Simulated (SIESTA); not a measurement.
## Energy of TiSi along an even scaling of the cell

System: TiSi (2 atoms in the cell).
Method: Kohn-Sham DFT of a periodic cell, PBEsol, PseudoDojo 0.4 standard, converted to PSML, no spin polarisation (SIESTA 5.4.2).

The 7 runs differ only in the geometry, by an even scaling of the cell at fixed fractional positions. The structure derives from a Materials Project entry.

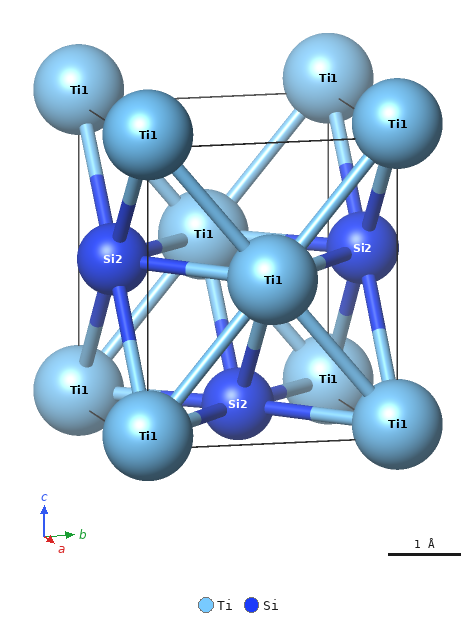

Figure 1. The structure of run 4 (ball-and-stick view of the cell 2 times as large as that of the calculation, set on its symmetry axes, seen slightly off an axis; atoms are numbered from 1 in the order of the input). An atom can appear more than once, as a periodic image.

**Input of run 4**
```
SystemName                      TiSi
SystemLabel                     TiSi
NumberOfSpecies                 2
NumberOfAtoms                   2
%block ChemicalSpeciesLabel
  1  22 Ti
  2  14 Si
%endblock ChemicalSpeciesLabel

LatticeConstant                 1.0 Ang
%block LatticeVectors
     3.7989490000     0.0000000000     0.0000000000
     0.0000000000     1.8066970000     2.1394810000
     0.0000000000    -1.8066970000     2.1394810000
%endblock LatticeVectors
AtomicCoordinatesFormat         Fractional
%block AtomicCoordinatesAndAtomicSpecies
     0.0000000000     0.0448360000     0.0448360000  1  Ti
     0.5000000000     0.5566640000     0.5566640000  2  Si
%endblock AtomicCoordinatesAndAtomicSpecies

%block kgrid.MonkhorstPack
    7   0   0  0.0
    0  10   0  0.0
    0   0  10  0.0
%endblock kgrid.MonkhorstPack
XC.Functional                   GGA
XC.Authors                      PBEsol
PAO.BasisSize                   DZP
PAO.EnergyShift                 0.003 Ry
Mesh.Cutoff                     800 Ry
OccupationFunction              FD
ElectronicTemperature           0.05 eV
MaxSCFIterations                120
SCF.MustConverge                false
SCF.Mixer.Method                Pulay
SCF.Mixer.Weight                0.25
SCF.Mixer.History               8
SCF.DM.Tolerance                5.0e-05
SCF.H.Tolerance                 1.0e-03 eV
WriteForces                     true
Charge.Mulliken                 end
Charge.Hirshfeld                end
Charge.Voronoi                  end
SaveRho                         true
SaveElectrostaticPotential      true
%block PAO.Basis
  Ti 5
  n=3 0 2
    3.151 0.000
  n=4 0 2
    8.703 0.000
  n=3 1 2
    3.568 0.000
  n=4 1 1
    8.703
  n=3 2 2
    6.267 0.000
%endblock PAO.Basis
```

Command:
```bash
siesta < TiSi.fdf > TiSi.out 2>&1
```

Lattice vectors (Å) and fractional positions of run 4:
```
   3.798949    0.000000    0.000000
   0.000000    1.806697    2.139481
   0.000000   -1.806697    2.139481
Ti  0.000000  0.044836  0.044836
Si  0.500000  0.556664  0.556664
```

Run 2 has the same physical settings and fractional positions; its lattice vectors (Å) are:
```
   3.747606    0.000000    0.000000
   0.000000    1.782279    2.110566
   0.000000   -1.782279    2.110566
```

**Results, with one run withheld**

```csv
run,volume per atom (Å³),"free energy per atom, from the lowest run given (meV)",pressure (GPa)
1,13.803,6.91,5.21
2,14.097,?,?
3,14.391,0.00,−1.20
4,14.684,4.74,−3.91
5,14.978,14.26,−6.43
6,15.272,28.15,−8.66
7,15.566,45.88,−10.63
```

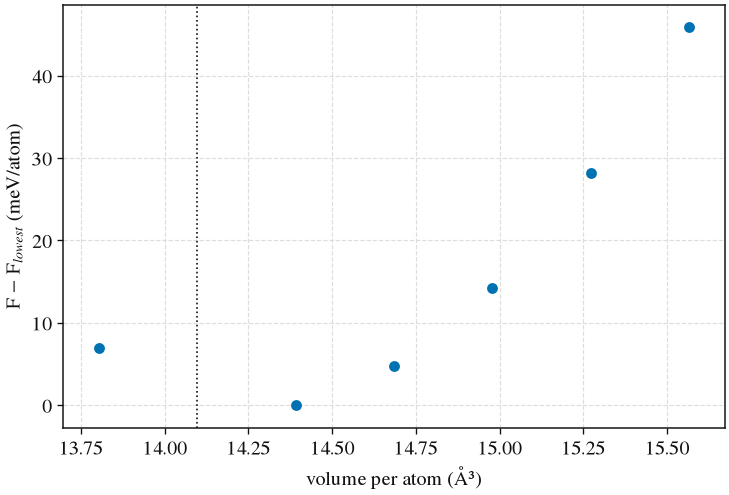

Figure 2. Free energy per atom of the runs given; the dotted line marks run 2.

Fit the runs given and predict run 2.

A cubic polynomial in V^(−2/3) (the Birch–Murnaghan form), fitted to the 6 runs given, misses them by at most 0.02 meV per atom. With x = V^(−2/3) − 0.16617 Å⁻², it reads F = 6.8498 − 3848.6 x + 5.0653e+05 x² − 29095 x³ (meV per atom). At run 2 it gives 0.52 meV per atom, and the run itself gives 0.51. The slope of the fit gives a pressure −dF/dV of 1.83 GPa there, and the run prints 1.84 GPa. The fit has its minimum at 14.271 Å³ per atom, where V d²F/dV² gives 146 GPa. Cell shape and fractional positions are held, so this is the stiffness under even scaling; the relaxed bulk modulus wasn't computed.

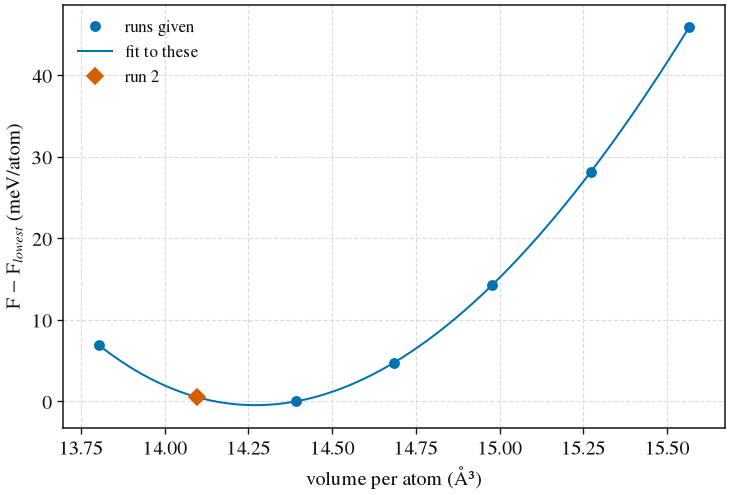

Figure 3. The fit and the withheld run.

**Some lines of the output (run 2)**
```
[...]
outcell: Cell volume (Ang**3)        :     28.1941
stepf: Fermi-Dirac step function
siesta: Etot    =     -1729.191272
siesta: FreeEng =     -1729.198155
        iscf     Eharris(eV)        E_KS(eV)     FreeEng(eV)     dDmax    Ef(eV) dHmax(eV)
siesta: E_KS(eV) =            -1729.7176
siesta: E_KS - E_eggbox =     -1729.7176
siesta: Etot    =     -1729.717632
siesta: FreeEng =     -1729.726173
siesta:         Fermi =      -7.000695
siesta: Cell volume =         28.194114 Ang**3
    Orbital volume contribution        =           2.639859 eV
```

Notes: Points of doubt noted for this run: mulliken charges of long orbitals. With a small basis of atomic orbitals these values can differ much from converged plane-wave results.

Time and hardware: 7 timed runs behind this (PBEsol single point; inputs of 2 atoms) needed 71 to 88 s of wall time each (median 83 s), on one thread of Arm Neoverse V2. The hosts were shared with other jobs, which can slow a run.
